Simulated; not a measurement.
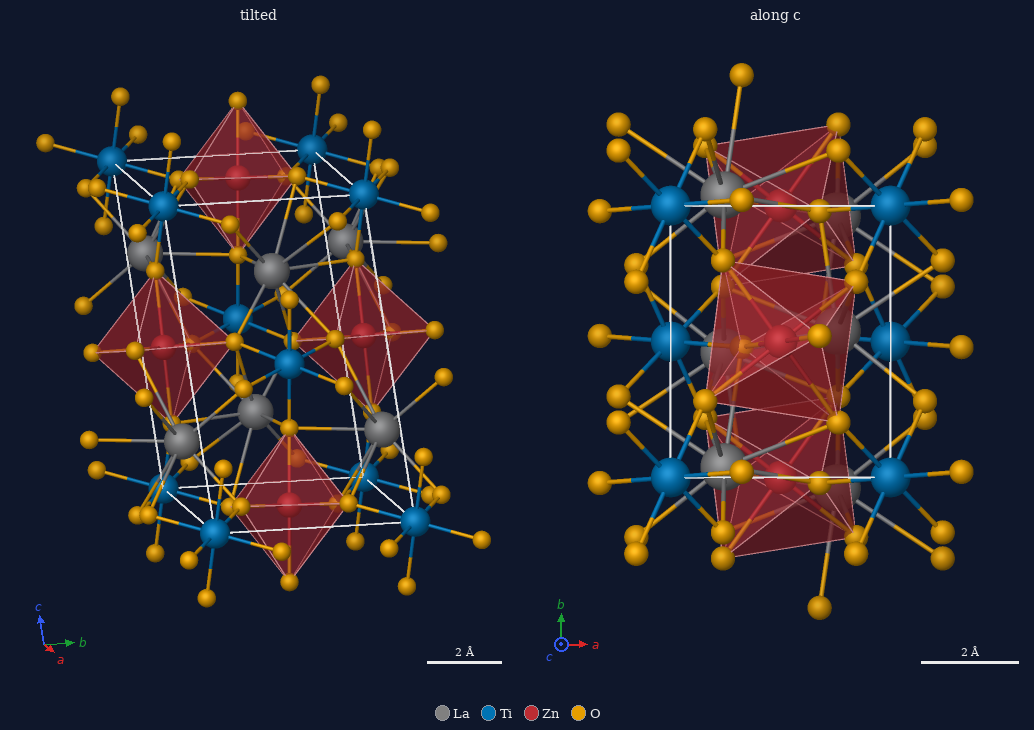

We look at a polyhedral model of the crystal slightly off an axis and along the c axis. Lines trace the edges of the conventional unit cell. Some atoms of the next cells are drawn as well.

La2TiZnO6, space group P2_1/c (No. 14), a = 5.568 Å, b = 5.630 Å, c = 9.650 Å, α = 90.00°, β = 125.18°, γ = 90.00°. The structure comes from a structure listed in the Materials Project. Earlier steps of the study, as a rule a relaxation of our own, may have changed the cell and positions, so they can lie some per cent off the listed ones. It was the input of a calculation with the program.

This one geometry was computed with an electronic-structure code (DFT, plane waves, PAW) at five levels of theory: PBE0, PBE with spin-orbit coupling, r2SCAN, PBE and HSE06. It was relaxed beforehand with r2SCAN.

Which level gives the highest pressure at this volume, and what does that say about its equilibrium volume?

Highest: PBE with spin-orbit coupling (3.5 GPa) and PBE (3.5 GPa), which points to the largest equilibrium volume. Lowest, with the smallest volume: PBE0 (-1.3 GPa) and HSE06 (-1.3 GPa). Levels within 0.5 GPa of each other can't be told apart.

How does the band gap change with the level of theory?

PBE with spin-orbit coupling: a gap of 2.96 eV, indirect; PBE: a gap of 2.96 eV, indirect; r2SCAN: a gap of 3.36 eV, indirect; HSE06: a gap of 4.69 eV, direct; PBE0: a gap of 5.44 eV, direct.

Collect the results in a table.

| level | cutoff (eV) | k-mesh of the run's cell | gap (eV) | pressure (GPa) |
| --- | --- | --- | --- | --- |
| PBE0 | 420 | 4×4×2 | 5.44 | -1.3 |
| PBE with spin-orbit coupling | 420 | 6×4×4 | 2.96 | 3.5 |
| r2SCAN | 500 | 6×4×4 | 3.36 | 0.0 |
| PBE | 420 | 6×4×4 | 2.96 | 3.5 |
| HSE06 | 420 | 4×4×2 | 4.69 | -1.3 |

Gaps are taken on the k-mesh, the band path or extra points of each run.

Run times: 5 timed runs behind this (inputs of 20 atoms) needed 13 s to 3.6 min of wall time each (median 44 s), on one NVIDIA H100 GPU, with 2 threads of AMD EPYC 7R13 (Zen 3). Of these: r2SCAN single point, 13 s; PBE band structure, 44 s; HSE06 single point, 3.1 min; PBE0 single point, 3.6 min. Each time covers all that its run computed. The hosts were shared, so the times are rough. The program was a development build.
